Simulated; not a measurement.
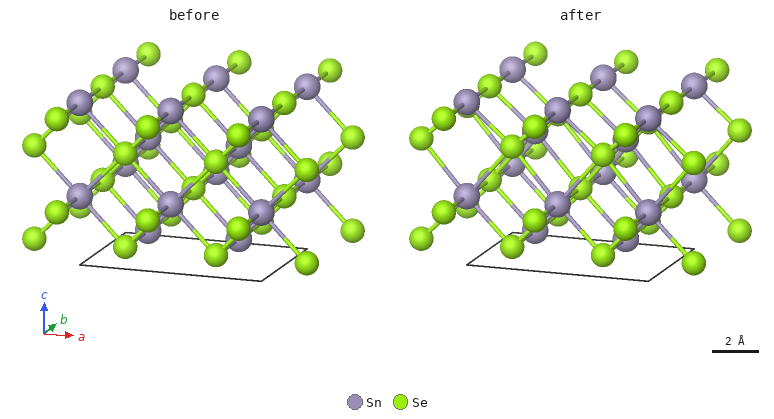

The structure of a slab of composition SnSe (cut from the Fm-3m phase) before (left) and after (right) a constrained relaxation, at one scale.

The picture is a ball-and-stick view of the 2 × 1 repeat of the cell, outlined in the plane, without the vacuum, seen slightly off an axis.

Case: clean slab, lower half held. The slab is the (1 1 0) face of SnSe. 4 atoms are held fixed.

Level of theory: DFT PBEsol, scalar-relativistic, plane waves, PAW. Set-up: plane-wave cutoff 420 eV; k-point mesh 6 × 5 × 1; occupations gaussian; smearing width 0.05 eV; no spin polarisation; dipole correction; atoms relaxed in a fixed cell; force threshold 0.03 eV/Å; at most 70 steps.

Summarise the run.

The atom that moves furthest is a Se atom (0.31 Å along the normal (+c)). By element the largest moves are Se 0.31 Å, Sn 0.29 Å. The cell doesn't change. Among the contacts that change: Se–Sn 2.973 → 3.203 Å, Se–Sn 2.973 → 2.782 Å. Bond angles that change, for instance: Sn–Se–Sn 90.0° → 98.2°, Sn–Se–Sn 180.0° → 171.9°, Sn–Se–Sn 90.0° → 82.0°. The energy falls by 0.313 eV per cell of the calculation in 3 geometry steps. The largest force component left free by the constraints goes from 1.2 to 0.018 eV/Å. Cost: 99 s on 2 threads of Arm Neoverse V2, on a shared host, peak memory 1 GiB.
